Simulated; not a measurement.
## SrTiO₃: one change and its effect

System: SrTiO₃ (5 atoms in the cell).
Method of the first run: DFT PBE, scalar-relativistic, plane waves, PAW, no spin polarisation.

The structure derives from an entry of the Crystallography Open Database. Text and figures count atoms from 1; the logs count them from 0 in places.

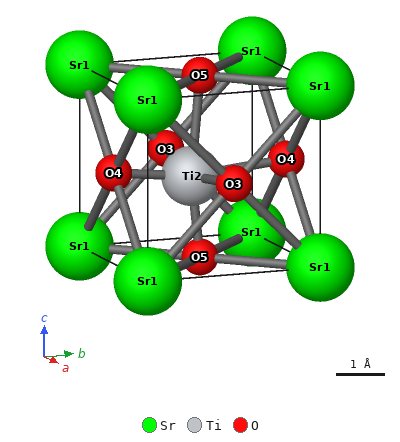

Figure 1. The structure (ball-and-stick view of the cell of the calculation, seen slightly off an axis; atoms are numbered from 1 in the order of the input). An atom can appear more than once, as a periodic image.

## The input, the first run
```yaml
crystal:
  lattice:
    - [3.9364035682, 0.0, 0.0]
    - [0.0, 3.9364035682, 0.0]
    - [0.0, 0.0, 3.9364035682]
  atoms:
    - { symbol: Sr, position: [0.0, 0.0, 0.0] }
    - { symbol: Ti, position: [0.5, 0.4491922013, 0.4491922013] }
    - { symbol: O, position: [0.0, 0.5, 0.5] }
    - { symbol: O, position: [0.5, 0.0, 0.5] }
    - { symbol: O, position: [0.5, 0.5, 0.0] }
basis:
  ecutwfc: 420
kpoints:
  mp_grid: { grid: [8, 8, 8] }
hamiltonian:
  xc: pbe
scf:
  occupations: { method: gaussian, width: 0.05 }
output:
  forces: true
  stress: true
  eigenvalues: true
```

Command:
```bash
dft run input.yaml --threads 2 --pin off --max-ram 5120MiB --backend cpu --events-out ev --progress --plain --runs-dir out
```

Hardware: 2 threads of Intel Xeon (Granite Rapids), 32 GiB of memory available, shared host.

## Output, shortened to warnings, some set-up lines, iterations and results (the first run)
```
Basis set: ecut = 420 eV, 1213 PW (Γ), exchange–correlation on 54×54×54 points (8 copies of the dense FFT grid, shifted against one another)
Symmetry: 4 space group operations
k-points: 105 of 512 (time reversal used)
Initial density: superposition of atomic densities (neutral atoms: chi_scale 0, normalization atom), corrected by the library's trained network
[...]
SCF iter   1: F=—  HF=-7754.278522 eV  |F-HF|=—  |Δ(HF+E_count)|=         —  Δρ=1.60e-3  dr2=1.13e-3  ethr=1.77e-3  ⟨swp⟩=7.2  Hψ=13867  notcnv=0
SCF iter   2: F=—  HF=-7754.281560 eV  |F-HF|=—  |Δ(HF+E_count)|=   3.04e-3  Δρ=8.50e-4  dr2=2.66e-4  ethr=2.83e-6  ⟨swp⟩=3.2  Hψ=5681  notcnv=0  defer=5
SCF iter   3: F=—  HF=-7754.281759 eV  |F-HF|=—  |Δ(HF+E_count)|=   1.99e-4  Δρ=2.50e-4  dr2=2.62e-5  ethr=6.65e-7  ⟨swp⟩=2.0  Hψ=3426  notcnv=0
SCF iter   4: F=—  HF=-7754.281737 eV  |F-HF|=—  |Δ(HF+E_count)|=   2.21e-5  Δρ=6.26e-5  dr2=3.18e-6  ethr=6.54e-8  ⟨swp⟩=2.0  Hψ=4395  notcnv=0
SCF iter   5: F=—  HF=-7754.281737 eV  |F-HF|=—  |Δ(HF+E_count)|=   1.95e-7  Δρ=2.38e-5  dr2=4.99e-7  ethr=7.94e-9  ⟨swp⟩=2.8  Hψ=3937  notcnv=0
SCF iter   6: F=-7754.281737 eV  HF=-7754.281737 eV  |F-HF|=1.89e-8  |Δ(HF+E_count)|=   4.57e-9  Δρ=5.51e-6  dr2=3.44e-8  ethr=2.50e-10  ⟨swp⟩=6.4  Hψ=11967  notcnv=0
SCF 1 converged in 6 iterations: F = -7754.281737 eV  dr2 = 3.44e-8
SCF converged after 6 iterations
Free energy (F): -7754.281737 eV
Harris-Foulkes:  -7754.281737 eV  (|F-HF|=1.89e-8)
Internal energy: -7754.281737 eV  (E = F + TS)
E sigma→0 (E₀):  -7754.281737 eV
Fermi energy:    10.959369 eV
--- Per-component energies (eV) ---
  E_band       = -216.583765
  E_kinetic    = 1048.992749
  E_local      = -2445.495649  (includes V_loc(G=0)·N_el)
  E_nonlocal   = 348.877597
  E_hartree    = 859.304319
  E_xc         = -496.437852
  E_vxc        = -572.169835  (∫ρ·V_xc dr)
  E_paw        = -4214.398128  (= ΣΔE_a)
  E_vpaw       = -315.401479  (= ΣTr[D̂ρ^β])
  E_aug_tail   = 0.007374  (compensation charges beyond the density's cutoff)
  E_ewald      = -2855.132146
  E_smearing   = -0.000000  (= −TS)
  E_closure    = -0.000000  (closes the sum)
  Σ components = -7754.281737   (vs F -7754.281737, Δ=0.00e0)
--- Forces (eV/Å), atoms counted from 1 ---
  atom   1  Sr     0.00000000    -0.61227067    -0.61227067
  atom   2  Ti     0.00000000     1.75687653     1.75687653
  atom   3  O      0.00000000    -0.16345886    -0.16345886
  atom   4  O      0.00000000    -0.83852094    -0.14259172
  atom   5  O      0.00000000    -0.14259172    -0.83852094
  max |Σ_I F_I| component: 3.43e-5 eV/Å
--- Stress (GPa, compression-positive) ---
        1.010302       0.000000      -0.000000
        0.000000       7.116050       0.836914
       -0.000000       0.836914       7.116050
  P = ⅓ Tr σ = 5.0808 GPa (50.808 kbar)
```

The second run used a changed input.

## The two runs side by side

| quantity | the first run | the second run |
| --- | --- | --- |
| outcome | converged | converged |
| free energy per atom (eV) | −1550.8563 | −1550.8793 |
| gap on the mesh (eV) | 2.61 | 1.89 |
| pressure (GPa) | 5.08 | 2.63 |
| largest force (eV/Å) | 2.485 | 1.616 |
| SCF iterations | 6 | 6 |
| irreducible k-points | 105 | 75 |
| plane waves at Γ | 1213 | 1213 |
| wall time (shared host) | 3.8 s | 2.7 s |

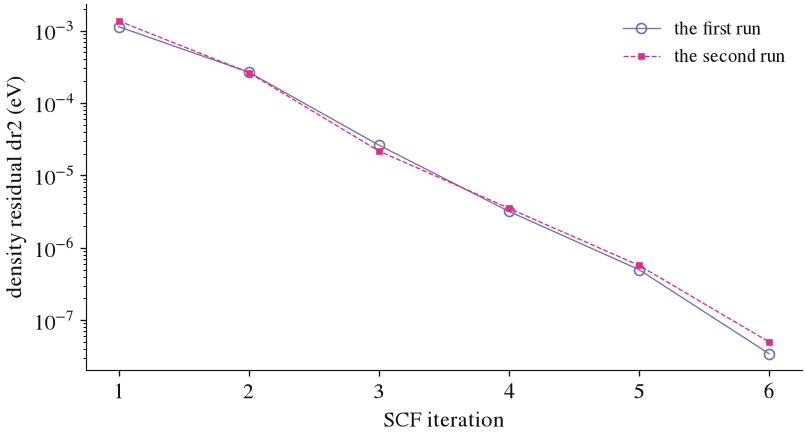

Figure 2. Convergence of the two runs: density residual dr2 against the SCF iteration. The first run takes 6 iterations in all, and the second run takes 6.

Which change of the input explains these differences?

The change (lines with − go, lines with + come):
```diff
-    - { symbol: Ti, position: [0.5, 0.4491922013, 0.4491922013] }
+    - { symbol: Ti, position: [0.5, 0.4491922013, 0.5] }
```

With the same functional and potentials, the second run lies 22.9 meV per atom lower. The gap on the mesh goes from 2.61 to 1.89 eV. The pressure goes from 5.08 to 2.63 GPa. The largest force goes from 2.485 to 1.616 eV/Å. The number of SCF iterations is the same. The irreducible k-points go from 105 to 75.

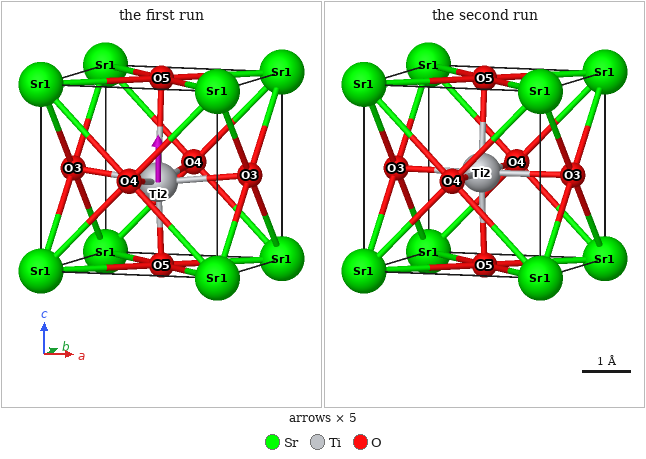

Figure 3. The two input geometries at one scale (ball-and-stick view of the cell of the calculation, seen slightly off an axis). The pink arrows on the first give the shifts of the atoms relative to the cell, magnified 5 times. Ti2 moves most: 0.20 Å. O and Sr stay in place. The lattice vectors keep their values. Among the contacts that change: Ti2–O5 2.177 → 1.978 Å, Ti2–O4 1.779 → 1.768 Å, Ti2–O3 1.988 → 1.978 Å.

## Output, shortened to warnings, some set-up lines, iterations and results (the second run)
```
Basis set: ecut = 420 eV, 1213 PW (Γ), exchange–correlation on 54×54×54 points (8 copies of the dense FFT grid, shifted against one another)
Symmetry: 8 space group operations
k-points: 75 of 512 (time reversal used)
Initial density: superposition of atomic densities (neutral atoms: chi_scale 0, normalization atom), corrected by the library's trained network
[...]
SCF iter   1: F=—  HF=-7754.393677 eV  |F-HF|=—  |Δ(HF+E_count)|=         —  Δρ=1.75e-3  dr2=1.36e-3  ethr=1.77e-3  ⟨swp⟩=7.3  Hψ=9811  notcnv=0
SCF iter   2: F=—  HF=-7754.396329 eV  |F-HF|=—  |Δ(HF+E_count)|=   2.65e-3  Δρ=8.51e-4  dr2=2.63e-4  ethr=3.39e-6  ⟨swp⟩=3.3  Hψ=4124  notcnv=0  defer=2
SCF iter   3: F=—  HF=-7754.396497 eV  |F-HF|=—  |Δ(HF+E_count)|=   1.68e-4  Δρ=2.05e-4  dr2=2.17e-5  ethr=6.58e-7  ⟨swp⟩=2.3  Hψ=2643  notcnv=0
SCF iter   4: F=—  HF=-7754.396253 eV  |F-HF|=—  |Δ(HF+E_count)|=   2.44e-4  Δρ=6.34e-5  dr2=3.51e-6  ethr=5.42e-8  ⟨swp⟩=2.0  Hψ=3291  notcnv=0
SCF iter   5: F=—  HF=-7754.396252 eV  |F-HF|=—  |Δ(HF+E_count)|=   2.11e-7  Δρ=2.38e-5  dr2=5.71e-7  ethr=8.77e-9  ⟨swp⟩=2.0  Hψ=1968  notcnv=0
SCF iter   6: F=-7754.396252 eV  HF=-7754.396252 eV  |F-HF|=3.50e-8  |Δ(HF+E_count)|=   7.62e-8  Δρ=5.99e-6  dr2=5.01e-8  ethr=2.50e-10  ⟨swp⟩=6.4  Hψ=8479  notcnv=0
SCF 1 converged in 6 iterations: F = -7754.396252 eV  dr2 = 5.01e-8
SCF converged after 6 iterations
Free energy (F): -7754.396252 eV
Harris-Foulkes:  -7754.396252 eV  (|F-HF|=3.50e-8)
Internal energy: -7754.396252 eV  (E = F + TS)
E sigma→0 (E₀):  -7754.396252 eV
Fermi energy:    10.717615 eV
--- Per-component energies (eV) ---
  E_band       = -217.377169
  E_kinetic    = 1047.453125
  E_local      = -2430.750263  (includes V_loc(G=0)·N_el)
  E_nonlocal   = 348.393147
  E_hartree    = 852.040221
  E_xc         = -496.205086
  E_vxc        = -571.867153  (∫ρ·V_xc dr)
  E_paw        = -4213.924841  (= ΣΔE_a)
  E_vpaw       = -314.689258  (= ΣTr[D̂ρ^β])
  E_aug_tail   = 0.007418  (compensation charges beyond the density's cutoff)
  E_ewald      = -2861.409974
  E_smearing   = -0.000000  (= −TS)
  E_closure    = -0.000000  (closes the sum)
  Σ components = -7754.396252   (vs F -7754.396252, Δ=0.00e0)
--- Forces (eV/Å), atoms counted from 1 ---
  atom   1  Sr     0.00000000    -0.57670784     0.00000000
  atom   2  Ti    -0.00000000     1.61572943     0.00000000
  atom   3  O      0.00000000    -0.16212059     0.00000000
  atom   4  O     -0.00000000    -0.71471703     0.00000000
  atom   5  O      0.00000000    -0.16212059     0.00000000
  max |Σ_I F_I| component: 6.34e-5 eV/Å
--- Stress (GPa, compression-positive) ---
        0.540770      -0.000000       0.000000
       -0.000000       6.799124       0.000000
        0.000000       0.000000       0.540770
  P = ⅓ Tr σ = 2.6269 GPa (26.269 kbar)
```
